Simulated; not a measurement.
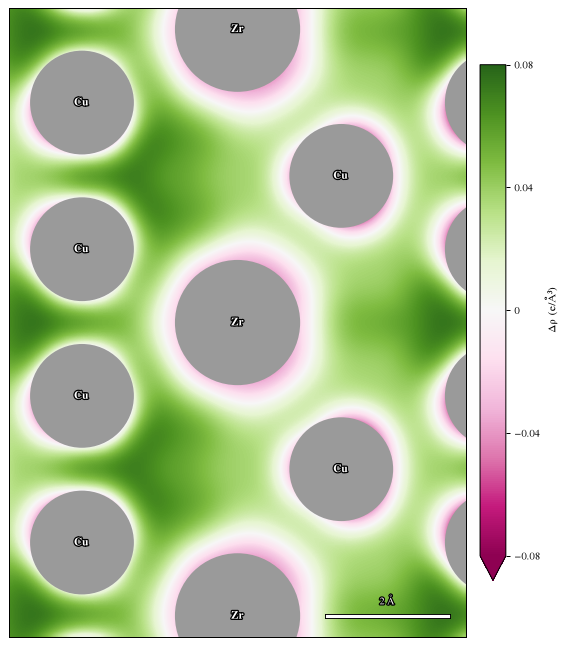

Figure 1: ZrCu₅. Density of the crystal less the sum of free-atom densities: a map on the (011) plane of the conventional cell, with grey discs over the atomic cores. Cores are masked to 1.0 Å (Zr) and 0.9 Å (Cu).

Space group F-43m.

All numbers below come from an electronic-structure code, DFT PBE, scalar-relativistic, plane waves, PAW.

Core electrons are frozen (PAW), so the fields are smoothed inside the atomic spheres.

Describe the bonding charge.

Answer. Cu–Cu (2.43 Å): Δρ is +0.05 e/Å³ at the midpoint.
Cu–Zr (2.85 Å): Δρ is +0.02 e/Å³ at the midpoint.
Over the whole cell, outside the masked cores, the largest gain, 0.07 e/Å³, lies 1.5 Å from a copper nucleus, and the largest loss lies at the edge of the masked core of Cu.
The rearranged charge, half the integral of |Δρ|, is about 0.28 e an atom.
Bader charges: Zr +1.53 and Cu −0.33 to −0.20 e. Among metals such charges hang on how the charge between the atoms is shared out.

Does the calculation give a gap?

Answer. It is a metal at this level of theory.

Timing: the run behind this (6 atoms in its input) took 39 s (wall time) on 2 threads of Arm Neoverse N1, with a peak memory of 0.43 GiB. Command: `dft run input.yaml --threads 2 --pin off --max-ram 4096MiB --backend cpu --events-out ev --progress --plain --runs-dir out`. The host was shared, so the time is rough. The program was a development build.
